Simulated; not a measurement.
Structure data:

```
Na V F
1.0
     4.12475    0.00000    0.00000
     0.00000    4.12475    0.00000
     0.00000    0.00000    4.12475
Na V F
1 1 3
Direct
  0.00000 0.00000 0.00000
  0.50000 0.50000 0.50000
  0.50000 0.50000 0.00000
  0.00000 0.50000 0.50000
  0.50000 0.00000 0.50000
```

Summarise the structure in words.

Formula: NaVF$_{3}$. Space group Pm-3m (No. 221), lattice primitive cubic. Among the common structure types it is cubic perovskite. Counting shared atoms by their share gives 1 Na, 1 V, 3 F, or 5 atoms. The polyhedra are VF6 octahedra; they share corners. The Na atoms are each bonded to twelve F in a cuboctahedral arrangement at 2.92 Å. The neighbours of V are six F in an octahedral arrangement at 2.06 Å. The F atoms are each bonded to four Na and two V in a distorted octahedral arrangement (2.92 Å to Na, 2.06 Å to V). The bonds build a three-dimensional framework.

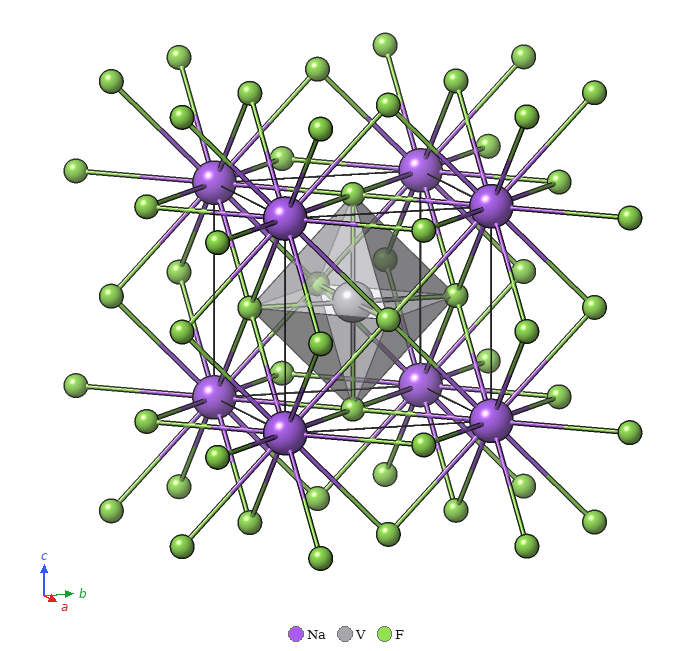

Drawn in the polyhedral manner and seen slightly off an axis. One conventional unit cell is framed, with atoms on its boundary repeated. Some neighbours outside the box are added.

Provenance: a structure based on an entry of the Crystallography Open Database. A relaxation with DFT PBE+U+D3(BJ), scalar-relativistic, plane waves, PAW gave the geometry drawn.

Cost: the PBE+U+D3(BJ) cell relaxation behind this (5 atoms in its input) took 6.8 s (wall time) on 2 threads of Intel Xeon Platinum 8375C (Ice Lake), with a peak memory of 0.51 GiB. Launch command: `dft run input.yaml --threads 2 --pin off --max-ram 5120MiB --backend cpu --events-out ev --progress --plain --runs-dir out`. The host was shared with other jobs. The program was a development build.
